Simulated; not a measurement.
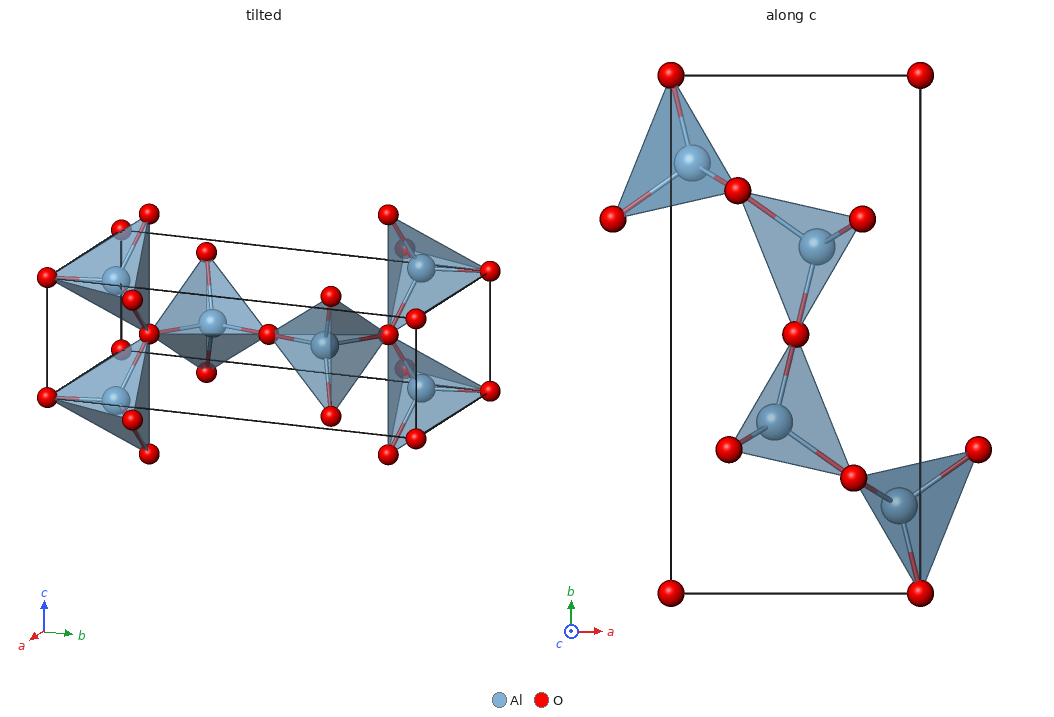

The crystal in a polyhedral representation, seen slightly off an axis and along the c axis. The conventional unit cell is outlined; an atom on or near a face, edge or corner is repeated at each equivalent position. Some neighbours outside the box are added.

Al2O3, space group Pnnm (No. 58), a = 4.627 Å, b = 9.609 Å, c = 2.996 Å, α = 90.00°, β = 90.00°, γ = 90.00°. The model was built from a structure listed in the Materials Project. Earlier steps of the study, as a rule a relaxation of our own, may have changed the cell and positions, so they can lie some per cent off the listed ones. It was run through an electronic-structure code as a DFT input.

This one geometry was computed with an electronic-structure code (DFT, plane waves, PAW) at four levels of theory: r2SCAN, PBE0, PBE and HSE06. It was relaxed beforehand with r2SCAN.

Which level gives the highest pressure at this volume, and what does that say about its equilibrium volume?

Highest: PBE (4.3 GPa), which points to the largest equilibrium volume. Lowest, with the smallest volume: r2SCAN (0.0 GPa), PBE0 (-0.2 GPa) and HSE06 (-0.1 GPa). Levels within 0.5 GPa of each other can't be told apart.

How does the band gap change with the level of theory?

PBE: a gap of 3.56 eV, direct; r2SCAN: a gap of 4.12 eV, direct; HSE06: a gap of 5.22 eV, direct; PBE0: a gap of 5.97 eV, direct.

Collect the results in a table.

| level | cutoff (eV) | k-mesh of the run's cell | gap (eV) | pressure (GPa) |
| --- | --- | --- | --- | --- |
| r2SCAN | 500 | 6×4×8 | 4.12 | 0.0 |
| PBE0 | 420 | 4×2×6 | 5.97 | -0.2 |
| PBE | 420 | 6×4×8 | 3.56 | 4.3 |
| HSE06 | 420 | 4×2×6 | 5.22 | -0.1 |

Gaps are taken on the k-mesh, the band path or extra points of each run.

Wall times with 10 atoms in the input: PBE band structure, 7.9 s; r2SCAN single point, 12 s; HSE06 single point, 73 s; PBE0 single point, 74 s. They ran on 4 threads of Arm Neoverse V2. Launch command: `dft run input.yaml --threads 4 --pin off --max-ram 6451MiB --backend cpu --events-out ev --progress --plain --runs-dir out`. Each time covers all that its run computed. The hosts were shared with other jobs. The program was a development build.
